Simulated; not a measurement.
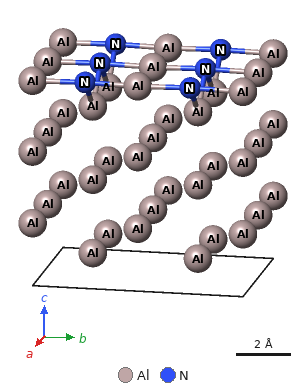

A slab of composition Al6N (cut from the Fm-3m phase), before the constrained relaxation. The picture is a ball-and-stick view of the 2 × 2 repeat of the cell, outlined in the plane, without the vacuum, seen slightly off an axis.

Case: N put at a bridge Al-Al site. The slab is the (1 1 0) face of Al with N on it. 3 atoms are held fixed.

Computed with an electronic-structure code, DFT PBEsol, scalar-relativistic, plane waves, PAW.

The input:
```yaml
crystal:
  lattice:
    - [2.8394270062, 0.0, 0.0]
    - [0.0, 4.0155561815, 0.0]
    - [0.0, 0.0, 26.0985675155]
  atoms:
    - { symbol: Al, position: [0.5, 0.5, 0.3256883733] }
    - { symbol: Al, position: [0.0, 0.0, 0.3800865123] }
    - { symbol: Al, position: [0.5, 0.5, 0.4344846513] }
    - { symbol: Al, position: [0.0, 0.0, 0.4863154555] }
    - { symbol: Al, position: [0.5, 0.5, 0.5431153486] }
    - { symbol: Al, position: [0.0, 0.0, 0.5914115929] }
    - { symbol: "N", position: [0.0, 0.5, 0.5929442441] }
basis:
  ecutwfc: 420
kpoints:
  mp_grid: { grid: [10, 7, 1] }
hamiltonian:
  xc: pbesol
scf:
  occupations: { method: gaussian, width: 0.1 }
output:
  forces: true
  eigenvalues: true
  write_density: true
  write_potential: true
  elf: true
  volumetric_format: npy
relax:
  adjacent_minimum: "off"
  f_tol: 0.03
  max_steps: 70
  constraints: [{ sites: [0, 1, 2] }]
efield:
  axis: 3
  dipole_correction: true
  ramp_width: 0.04
```

Launched with:
```bash
dft run input.yaml --threads 1 --pin off --max-ram 2560MiB --backend cpu --events-out ev --progress --plain --runs-dir out
```

### What does the optimiser find from here?

Over 5 geometry steps the energy falls by 0.192 eV per cell of the calculation. Largest force component left free by the constraints: 1.2 eV/Å at the start, 0.008 eV/Å at the end. The largest move is that of Al6, 0.35 Å along the normal (+c). By element the largest moves are Al 0.35 Å, N 0.15 Å. The cell stays as it was. Near-neighbour distances that change, for instance: Al5–N7 1.925 → 1.825 Å, Al6–N7 2.008 → 2.059 Å. Bond angles that change, for instance: N7–Al6–N7 177.7° → 154.5°, Al6–N7–Al6 177.7° → 154.5°, Al5–N7–Al6 89.2° → 98.0°. The run took 47 s on 1 thread of Intel(R) Xeon(R) 6975P-C (Granite Rapids), with other jobs on the host, peak memory 0.53 GiB.

After the run, drawn alike:

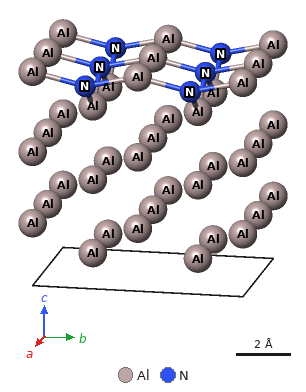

Limits of the set-up: the cell has an odd number of electrons but was run without spin polarisation; the periodic images lie only 2.8 Å apart, so the values are limited by the cell's size.
